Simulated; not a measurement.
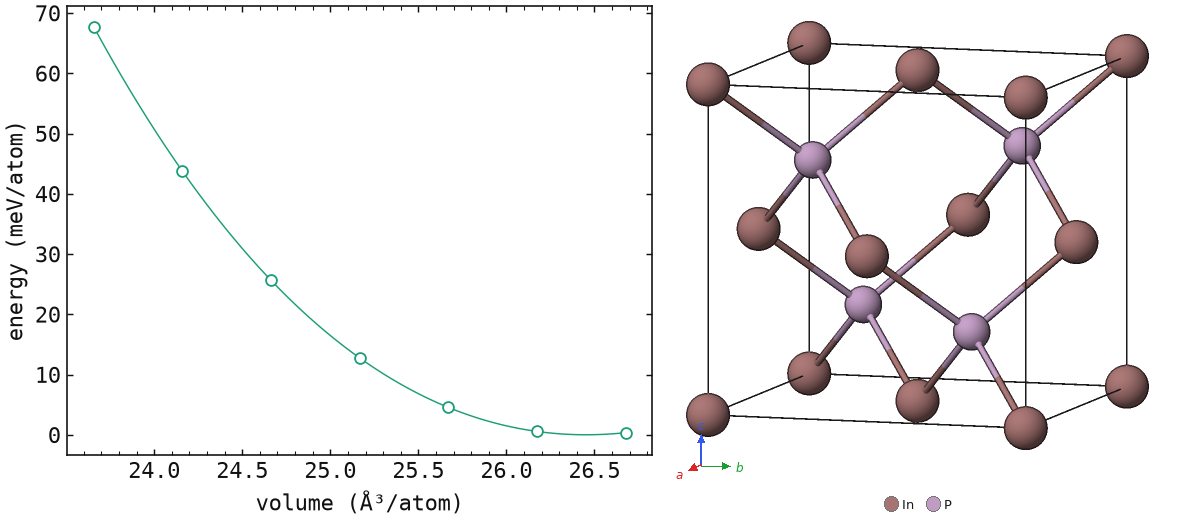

The figure shows the energy against volume for InP, space group F-43m (No. 216). The conventional cell is drawn beside the plot.

Structure:
```
In P
1.0
     0.00000    2.93050    2.93050
     2.93050    0.00000    2.93050
     2.93050    2.93050    0.00000
In P
1 1
Direct
  0.00000 0.00000 0.00000
  0.75000 0.75000 0.75000
```

Calculation: all-electron LAPW DFT, no spin polarisation; energies at scaled volumes of the given cell, shape and fractions fixed, counted from the fit's minimum, third-order Birch-Murnaghan fit. Level: PBE.

k mesh 8×8×8; occupations Fermi–Dirac; smearing width 0.05 eV; potentials all electron LAPW, scalar relativistic; program settings basis error eV/atom 0.0005.

This calculation gives: equilibrium volume 26.45 Å³/atom and bulk modulus 59.6 GPa.

Now In is replaced by Al on all its sites, which gives AlP in the same structure. The second calculation uses k mesh 8×8×8. Predict the effect.

The equilibrium volume falls from 26.45 to 20.87 Å³/atom (−21 %) and the bulk modulus rises from 59.6 to 82.5 GPa (+38 %).

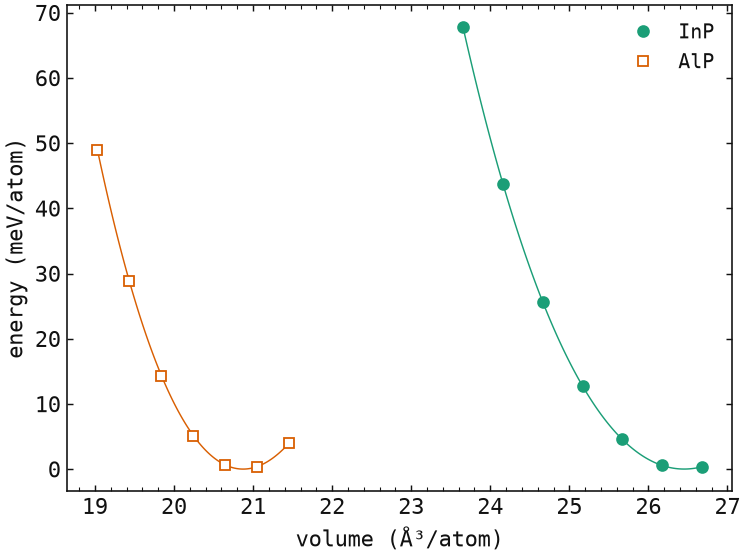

The two results together.

V0 and the bulk modulus come from third-order Birch–Murnaghan fits.

Cost: of two timed runs behind this (PBE equation of state; inputs of 2 atoms), the shorter needed 41 s of wall time and the longer 79 s, on one thread of Arm Neoverse V2. The hosts were shared with other jobs. The program was a development build.
